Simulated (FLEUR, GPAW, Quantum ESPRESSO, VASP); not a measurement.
Misses of the computed bulk modulus against measured values for 6 crystals, in order of the measured value (77 to 228 GPa). Calculated with FLEUR, GPAW, Quantum ESPRESSO, VASP for static lattices; spin-orbit coupling is off unless named.

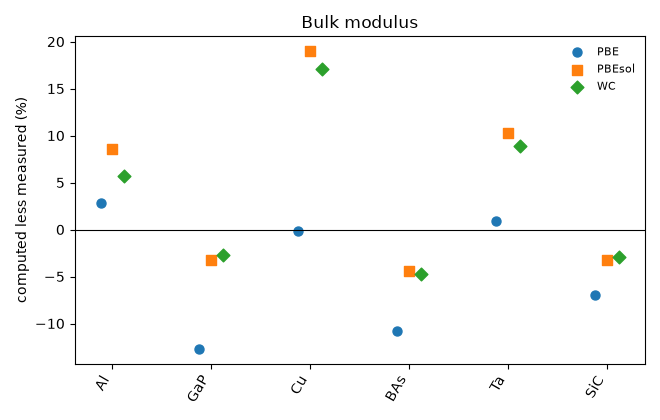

> Which level lies closest to the measurements, and where is the worst miss?

PBE lies closest. Mean absolute errors: PBE 5.7, WC 7.0, PBEsol 8.1 %; mean signed errors: PBE -4.5, PBEsol +4.5, WC +3.6. The worst miss is PBEsol on Cu (+19.0). Measured values as reported or quoted in arxiv:1910.08312; pmc:3831299, doi:10.1107/S0021889813023728; arxiv:1709.06667; arxiv:1911.11281, doi:10.1063/1.5116025; pmc:10161880, doi:10.1107/S160057752300108X; arxiv:1808.08201.

The version of Quantum ESPRESSO was 7.5.
